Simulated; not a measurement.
**Run report: ZnS, single-point calculation (part 1 of 2)**

System: ZnS (slab, 24 atoms in the cell).
Method: DFT PBE, scalar-relativistic, plane waves, PAW, no spin polarisation.

The structure derives from an entry of the Crystallography Open Database. It belongs to a series of runs on one base structure; here: the slab at its places in the relaxed adsorbed structure. Figures and captions count atoms from 1; the log counts them from 0 in places.

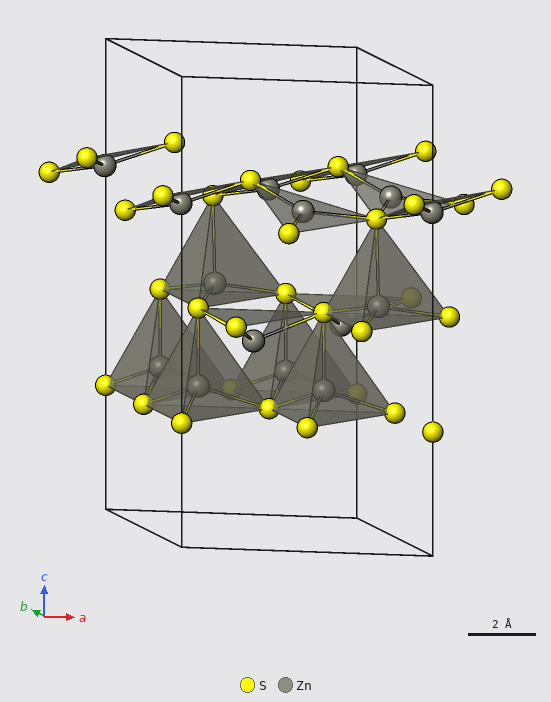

*The structure as given in the input (polyhedral view of the cell of the calculation, with the vacuum cut short, seen slightly off an axis; polyhedra are completed across the faces of the cell).*

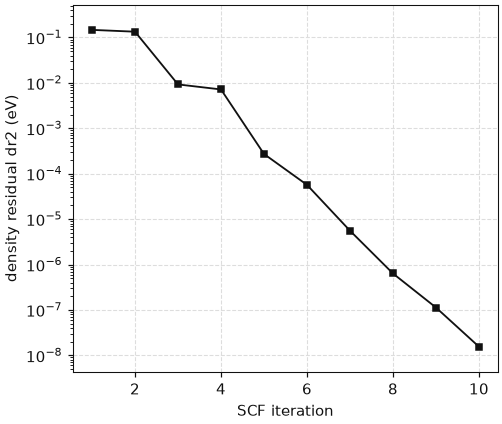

*Convergence of the self-consistent field: density residual dr2 against the SCF iteration.*

The residual falls at every step.

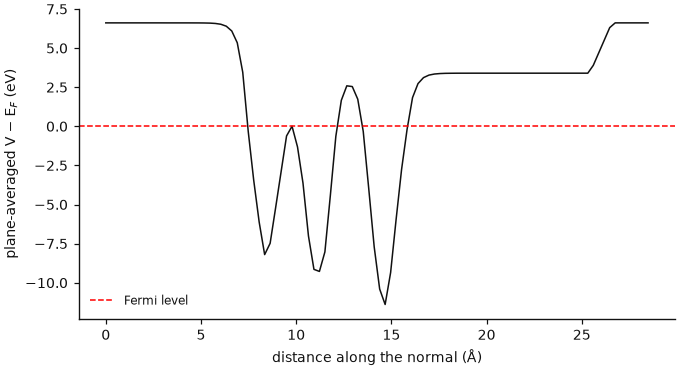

*Plane average of the electrostatic potential energy of an electron across the cell, from the Fermi level.*

The vacuum level lies 3.40 eV above the Fermi level on the upper side and 6.62 eV on the lower.

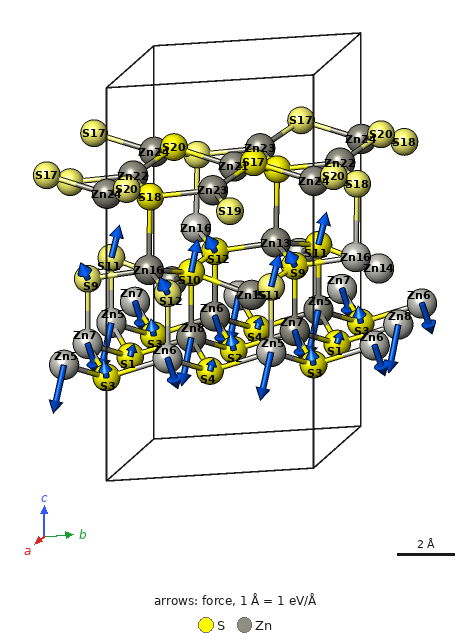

*Forces on the atoms as blue arrows (ball-and-stick view of the cell of the calculation, with the vacuum cut short, seen slightly off an axis; neighbours outside the cell are drawn fainter; atoms are numbered from 1 in the order of the input); the smallest are left out.*

The largest act on Zn5, Zn8 (1.79 eV/Å); Zn6 (1.33 eV/Å); Zn7 (1.29 eV/Å); S10, S11 (1.22 eV/Å), among others. The geometry is not a stationary point of this energy.

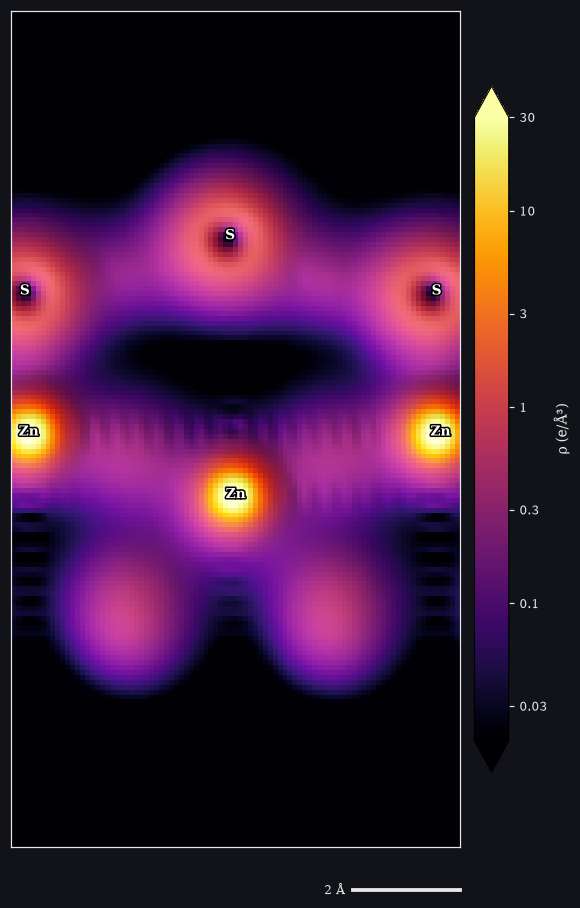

*Valence electron density on the (010) plane of the calculation cell, a cut from vacuum to vacuum.*

Atoms in the plane: Zn and S. The density dies away to nearly zero in the vacuum. The fields are those of the smooth PAW valence density.

These pictures come from the run below.

**Input file**
```yaml
crystal:
  lattice:
    - [7.6977453978, 0.0, 0.0]
    - [-3.8488726989, 6.6664430664, 0.0]
    - [0.0, 0.0, 28.768530648]
  atoms:
    - { symbol: S, position: [0.5, 0.0, 0.2780816337] }
    - { symbol: S, position: [0.5, 0.5, 0.2780816337] }
    - { symbol: S, position: [0.0, 0.0, 0.2780816337] }
    - { symbol: S, position: [0.0, 0.5, 0.2780816337] }
    - { symbol: Zn, position: [0.1666666667, 0.8333333333, 0.3053909133] }
    - { symbol: Zn, position: [0.1666666667, 0.3333333333, 0.3053909133] }
    - { symbol: Zn, position: [0.6666666667, 0.8333333333, 0.3053909133] }
    - { symbol: Zn, position: [0.6666666667, 0.3333333333, 0.3053909133] }
    - { symbol: S, position: [0.6666666667, 0.8333333333, 0.3873187524] }
    - { symbol: S, position: [0.6666666667, 0.3333333333, 0.3873187524] }
    - { symbol: S, position: [0.1666666667, 0.8333333333, 0.3873187524] }
    - { symbol: S, position: [0.1666666667, 0.3333333333, 0.3873187524] }
    - { symbol: Zn, position: [0.3336608527, 0.6659454424, 0.4017694595] }
    - { symbol: Zn, position: [0.335586799, 0.1644302537, 0.3611952905] }
    - { symbol: Zn, position: [0.8357177571, 0.6642483055, 0.3624788797] }
    - { symbol: Zn, position: [0.8340248233, 0.1662952908, 0.4018536234] }
    - { symbol: S, position: [0.8261622775, 0.6718169797, 0.5286178589] }
    - { symbol: S, position: [0.8270776968, 0.171027826, 0.4935229661] }
    - { symbol: S, position: [0.3271896216, 0.6712386949, 0.493571005] }
    - { symbol: S, position: [0.3261597742, 0.1719352716, 0.5294666116] }
    - { symbol: Zn, position: [0.4962317767, 0.5008733824, 0.5088562463] }
    - { symbol: Zn, position: [0.4867928566, 0.0114767298, 0.5047592781] }
    - { symbol: Zn, position: [-0.012910325, 0.5110208737, 0.5045796171] }
    - { symbol: Zn, position: [-0.0027924999, 0.0018122957, 0.5089251586] }
basis:
  ecutwfc: 420
kpoints:
  mp_grid: { grid: [3, 3, 1] }
hamiltonian:
  xc: pbe
scf:
  occupations: { method: gaussian, width: 0.05 }
output:
  forces: true
  eigenvalues: true
  write_density: true
  volumetric_format: npy
efield:
  axis: 3
  dipole_correction: true
  ramp_width: 0.04
```

Command:
```bash
dft run input.yaml --threads 4 --pin off --max-ram 10240MiB --backend cpu --events-out ev --progress --plain --runs-dir out
```

**The program's output**
```
Engine: dft, x86_64-unknown-linux-gnu
Pseudopotentials: kind: paw
Pseudopotential: S, paw, valence charge 6, recommended cutoff 420 eV (normal), S.paw
Pseudopotential: Zn, paw, valence charge 12, recommended cutoff 420 eV (normal), Zn.paw
Functional definition: PBE
  parameter kappa = 0.804
  parameter beta = 0.06672455060314922
  exchange = pbe_x(kappa = kappa, mu = beta*pi^2/3)
  correlation = pbe_c(beta = beta)
Crystal: 24 atoms, lattice volume = 1476.303 Å³
Basis set: ecut = 420 eV, 28747 PW (Γ), exchange–correlation on 108×108×400 points (8 copies of the dense FFT grid, shifted against one another)
Bands: 132, of which v1, the nominal top of the filled ones, is band 108 counted from 1 (107 counted from 0)
Symmetry: 1 space group operations
Space group: P1 (ITA 1), of the structure as read, at distance tolerance 1.1e-4 Å
k-points: 5 of 9 (time reversal used)
Non-local potential: S, projectors of the file, l = 0: 2, l = 1: 2, l = 2: 2
Non-local potential: Zn, projectors of the file, l = 0: 2, l = 1: 2, l = 2: 3, l = 3: 1
PAW form: soft (Blöchl's): semilocal exchange-correlation on the pseudo side does not see the compensation charge
PAW one-centre angular grid: S, 110 points (default); XC on 64 Gauss nodes
PAW one-centre angular grid: Zn, 590 points (default); XC on 64 Gauss nodes
Initial density: superposition of atomic densities (neutral atoms: chi_scale 0, normalization atom), corrected by the library's trained network
Initial wavefunctions: pseudopotential atomic-orbital guess
Functional: x = pbe(κ = 0.804, μ = 0.2195149727645171), c = pbe(β = 0.06672455060314922)
SCF iter   1: F=—  HF=-50666.607443 eV  |F-HF|=—  |Δ(HF+E_count)|=         —  Δρ=1.12e-3  dr2=1.47e-1  ethr=1.77e-3  p=0.674 e·Å  D=8.27e-2 V/Å  ΔV_dip=-2.38 eV  dr2_dipole=7.19e-2  V_vac-E_F(+/−)=3.93/6.31 eV  ⟨swp⟩=11.0  Hψ=3702  notcnv=0  defer=25
efield: sawtooth ramp at fractional position 0.8838 (placed from the atoms, in the widest stretch of the axis that holds none; the zero of the levels goes with the place), width 0.0400; the density the first Hamiltonian is built on has a dipole p = 0.674 e·Å; the dipole correction subtracts the counter field D = 8.27e-2 V/Å, which shifts the + side's vacuum level by -2.38 eV against the − side's; the planar-averaged density in the ramp window peaks in size at 1.9e-6 e/Å³
preconditioner: auto → Resta (q_TF=auto, 1.980 Å⁻¹)  ε∞=3.0  [insulator: Δε(μ)=0.480 eV  Ē_g=10.014 eV  σ=0.050 eV  W_gap=1.00  n_scr=204 (ndim 8)  ℏωp=14.2 eV  f_vac=0.642  D(μ)=0.00/eV (n_scr^D=0)  ε∞_Penn≈3.0  vacuum switching on, ρ_ref=7.3e-3 e/Å³]
SCF iter   2: F=—  HF=-50666.602237 eV  |F-HF|=—  |Δ(HF+E_count)|=   5.21e-3  Δρ=1.24e-3  dr2=1.34e-1  ethr=6.82e-5  p=0.895 e·Å  D=1.10e-1 V/Å  ΔV_dip=-3.15 eV  dr2_dipole=2.64e-2  V_vac-E_F(+/−)=3.46/6.61 eV  ⟨swp⟩=2.4  Hψ=1170  notcnv=0  defer=82
preconditioner: auto → LDOS  [insulator: Δε(μ)=0.054 eV  Ē_g=9.910 eV  σ=0.050 eV  W_gap=0.55  n_scr=204 (ndim 8)  ℏωp=14.2 eV  f_vac=0.642  D(μ)=4.93/eV (n_scr^D=6)  ε∞_Penn≈3.1  β→1.0]
SCF iter   3: F=—  HF=-50666.592098 eV  |F-HF|=—  |Δ(HF+E_count)|=   1.01e-2  Δρ=3.99e-4  dr2=9.25e-3  ethr=6.21e-5  p=0.863 e·Å  D=1.06e-1 V/Å  ΔV_dip=-3.04 eV  dr2_dipole=2.19e-3  V_vac-E_F(+/−)=3.52/6.56 eV  ⟨swp⟩=2.0  Hψ=711  notcnv=0  defer=82
SCF iter   4: F=—  HF=-50666.592829 eV  |F-HF|=—  |Δ(HF+E_count)|=   7.31e-4  Δρ=4.00e-4  dr2=7.17e-3  ethr=4.28e-6  p=0.892 e·Å  D=1.09e-1 V/Å  ΔV_dip=-3.14 eV  dr2_dipole=4.13e-4  V_vac-E_F(+/−)=3.45/6.59 eV  ⟨swp⟩=2.0  Hψ=1114  notcnv=0  defer=82
SCF iter   5: F=—  HF=-50666.591184 eV  |F-HF|=—  |Δ(HF+E_count)|=   1.65e-3  Δρ=7.57e-5  dr2=2.72e-4  ethr=3.32e-6  p=0.913 e·Å  D=1.12e-1 V/Å  ΔV_dip=-3.22 eV  dr2_dipole=4.87e-5  V_vac-E_F(+/−)=3.40/6.62 eV  ⟨swp⟩=2.0  Hψ=1191  notcnv=0  defer=84
SCF iter   6: F=—  HF=-50666.591182 eV  |F-HF|=—  |Δ(HF+E_count)|=   2.25e-6  Δρ=4.08e-5  dr2=5.68e-5  ethr=1.26e-7  p=0.910 e·Å  D=1.12e-1 V/Å  ΔV_dip=-3.21 eV  dr2_dipole=5.03e-7  V_vac-E_F(+/−)=3.41/6.61 eV  ⟨swp⟩=2.6  Hψ=1094  notcnv=0  defer=84
SCF iter   7: F=—  HF=-50666.590379 eV  |F-HF|=—  |Δ(HF+E_count)|=   8.02e-4  Δρ=1.80e-5  dr2=5.56e-6  ethr=2.63e-8  p=0.911 e·Å  D=1.12e-1 V/Å  ΔV_dip=-3.21 eV  dr2_dipole=9.38e-9  V_vac-E_F(+/−)=3.40/6.62 eV  ⟨swp⟩=2.2  Hψ=1057  notcnv=0  defer=84
SCF iter   8: F=—  HF=-50666.590381 eV  |F-HF|=—  |Δ(HF+E_count)|=   1.85e-6  Δρ=5.01e-6  dr2=6.35e-7  ethr=2.57e-9  p=0.912 e·Å  D=1.12e-1 V/Å  ΔV_dip=-3.22 eV  dr2_dipole=1.32e-7  V_vac-E_F(+/−)=3.40/6.62 eV  ⟨swp⟩=2.2  Hψ=1107  notcnv=0  defer=84
SCF iter   9: F=—  HF=-50666.590382 eV  |F-HF|=—  |Δ(HF+E_count)|=   7.75e-7  Δρ=2.36e-6  dr2=1.13e-7  ethr=2.94e-10  p=0.912 e·Å  D=1.12e-1 V/Å  ΔV_dip=-3.22 eV  dr2_dipole=2.24e-9  V_vac-E_F(+/−)=3.40/6.62 eV  ⟨swp⟩=2.0  Hψ=957  notcnv=0  defer=84
SCF iter  10: F=-50666.590382 eV  HF=-50666.590382 eV  |F-HF|=4.02e-8  |Δ(HF+E_count)|=   1.32e-7  Δρ=8.32e-7  dr2=1.55e-8  ethr=4.63e-11  p=0.912 e·Å  D=1.12e-1 V/Å  ΔV_dip=-3.22 eV  dr2_dipole=2.58e-9  V_vac-E_F(+/−)=3.40/6.62 eV  ⟨swp⟩=18.0  Hψ=3783  notcnv=0
SCF 1 converged in 10 iterations: F = -50666.590382 eV  dr2 = 1.55e-8
  greatest PAW one-centre occupation: 0.985 electrons in one spin orbital (limit 2), on the Zn atom at site 20 (counted from 0), in its partial waves of l = 2
SCF converged after 10 iterations
Free energy (F): -50666.590382 eV
Harris-Foulkes:  -50666.590382 eV  (|F-HF|=4.02e-8)
Internal energy: -50666.589231 eV  (E = F + TS)
E sigma→0 (E₀):  -50666.589806 eV
Entropy (-TS):   -0.001151 eV (-0.048 meV/atom)
Fermi energy:    -1.131268 eV
Dipole field:    D = 0.111782 V/Å  (p = 0.911984 e·Å, saw-weighted, corrected)
Work function:   Φ+ = 3.4000 eV   Φ− = 6.6159 eV
Levels:          The Fermi level and band energies are counted from a zero that moves with the ramp; work functions are not
```

Cost: the PBE single point behind this (24 atoms in its input) took 22 s (wall time) on 4 threads of Intel Xeon 6975P-C (Granite Rapids), with a peak memory of 3.5 GiB. The host was shared with other jobs. The program was a development build.
